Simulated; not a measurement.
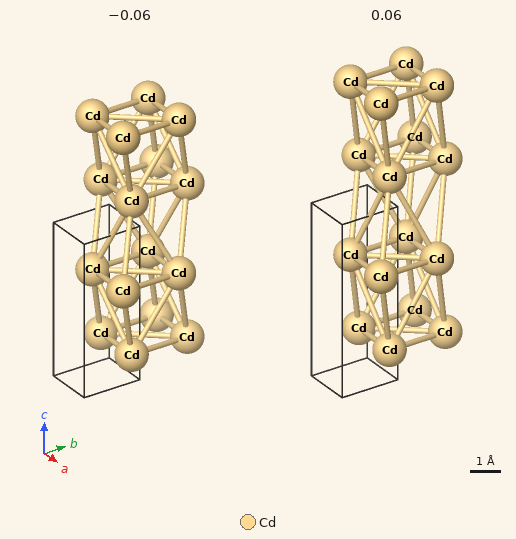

A crystal of Cd (set up in P6_3/mmc), under strain along c alone (the other axes held, atoms fixed by symmetry), with energies (extrapolated to zero smearing) counted from the relaxed crystal, which is the row at zero. The picture shows the first and the last member. A ball-and-stick model of the cell of the calculation, repeated 2 × 2 × 2 with one cell outlined, seen slightly off an axis.

Computed with an electronic-structure code: DFT PBE, scalar-relativistic, plane waves, PAW. Set-up: plane-wave cutoff 420 eV; k-point mesh 18 × 18 × 8; occupations gaussian; smearing width 0.1 eV; no spin polarisation.

| strain | energy (meV/atom) | a (Å) | c (Å) |
| --- | --- | --- | --- |
| −0.06 | 10.47 | 3.015 | 5.478 |
| −0.04 | 4.59 | 3.015 | 5.595 |
| −0.02 | ? | ? | ? |
| 0.0 | 0.00 | 3.015 | 5.828 |
| 0.02 | 1.12 | 3.015 | 5.944 |
| 0.04 | 4.89 | 3.015 | 6.061 |
| 0.06 | 10.55 | 3.015 | 6.177 |

Q: One row is withheld. What does the calculation give there?

A: A parabola through three neighbouring rows (−0.06, −0.04, 0.0) gives, with Lagrange weights, (−0.3333)(10.47) + (1.0000)(4.59) + (0.3333)(0.00) = 1.10 meV/atom. The calculation gives 1.25 meV/atom (a = 3.015 Å, c = 5.711 Å). The estimate is 0.15 meV/atom too low. From the first member to the last: Cd–Cd 3.245 → 3.545 Å.

The whole series:

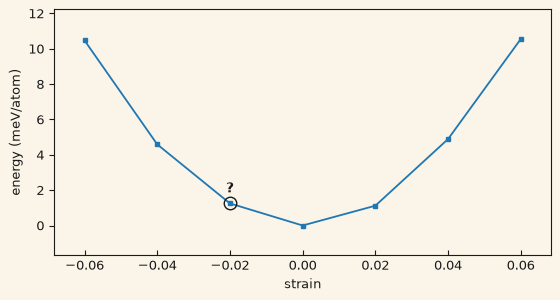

Cost: 7 of the runs behind this (PBE single point; inputs of 2 atoms) needed 13 to 18 s of wall time each (median 14 s), on one thread (processor not recorded). The program was a development build.
